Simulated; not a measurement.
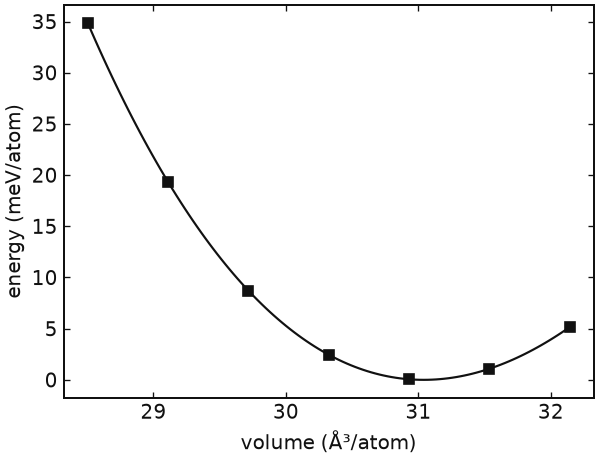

Computed with an electronic-structure code: plane-wave DFT, no spin polarisation; energies at scaled volumes of the given cell, shape and fractions fixed, counted from the fit's minimum, third-order Birch-Murnaghan fit. Level: r2SCAN.

```json
{"setting": "k mesh", "value": "9×9×9"}
{"setting": "occupations", "value": "Fermi–Dirac"}
{"setting": "smearing width", "value": "0.05 eV"}
{"setting": "potentials", "value": "built-in PAW"}
{"setting": "wave cutoff", "value": "500 eV"}
{"setting": "density cutoff", "value": "2000 eV"}
```

Cell as given: a = 3.500 Å, b = 3.500 Å, c = 3.500 Å, α = 60.00°, β = 60.00°, γ = 60.00°; 1 atom.

**Figure.** Energy against volume for Pb, space group Fm-3m (No. 225).

A third-order Birch–Murnaghan fit gives V0 = 31.04 Å³/atom, B0 = 45.3 GPa and B′ = 5.1. The energy is 34.87 meV/atom at volume 28.50 Å³/atom and 5.14 meV/atom at 32.14 Å³/atom; the lowest computed point is at volume 30.93 Å³/atom (0.06 meV/atom), in a single well.

Note: spin-orbit coupling left out, heavy elements.

Time and hardware: the r2SCAN equation of state behind this took 10 s of wall time on 2 threads of Arm Neoverse V1. The host was shared, so the time is rough. The program was a development build.
